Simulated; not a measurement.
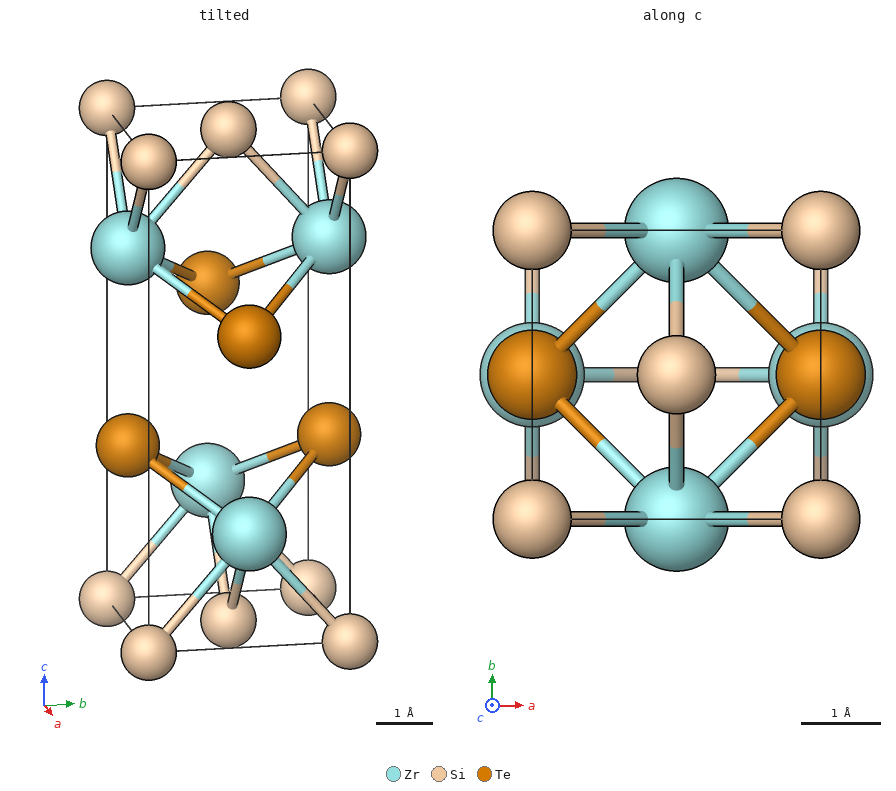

An orthographic ball-and-stick view of the structure, slightly off an axis and along the c axis. The conventional unit cell is drawn as a box. Cell: a = 3.69 Å, b = 3.69 Å, c = 9.14 Å, α = 90.00°, β = 90.00°, γ = 90.00°.

The cell started as a structure as deposited in the Crystallography Open Database. Earlier steps of the study may have refined or changed the cell and positions. The program was used for an electronic-structure calculation on it.

Question: What can be read from this drawing?

Answer: The structure is one of ZrSiTe. It is primitive tetragonal, space group P4/nmm (No. 129). The structure is of the kind named PbFCl type. Cell content 2 Zr, 2 Si, 2 Te; Z = 2.

Computational set-up: DFT PBE+D3(BJ), scalar-relativistic, plane waves, PAW, wavefunction cutoff 420 eV, k-points on a 10×10×4 grid, Gaussian smearing of 0.1 eV, no spin polarisation.

Question: Classify it as metallic or gapped, with the value.

Answer: No gap: in this calculation bands cross the Fermi level.

Question: Predict the Bader charges.

Answer: Zr +1.43 e; Si -0.59 e; Te -0.83 e.

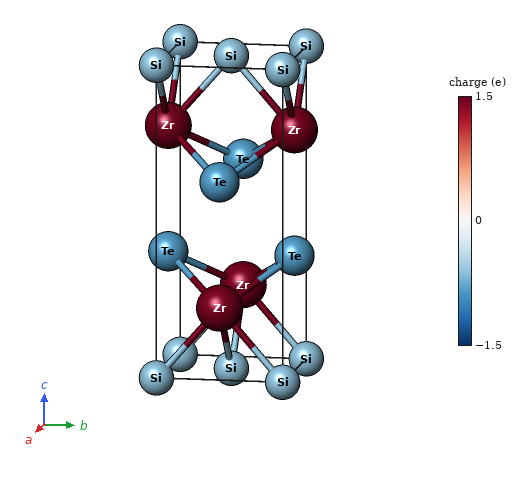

The atoms coloured by those charges. The run's cell of 6 atoms is drawn.

Question: Does this geometry sit at a stationary point of the energy?

Answer: Yes. All forces vanish to within 0.01 eV/Å. The pressure is 0.0 GPa, close to zero.

The PBE+D3(BJ) single point behind this (6 atoms in its input) took 2.3 min of wall time on one thread of Intel Xeon Platinum 8259CL (Skylake/Cascade Lake). Command: `dft run input.yaml --threads 1 --pin off --max-ram 2560MiB --backend cpu --events-out ev --progress --plain --runs-dir out`. The host was shared, and the program was a development build.
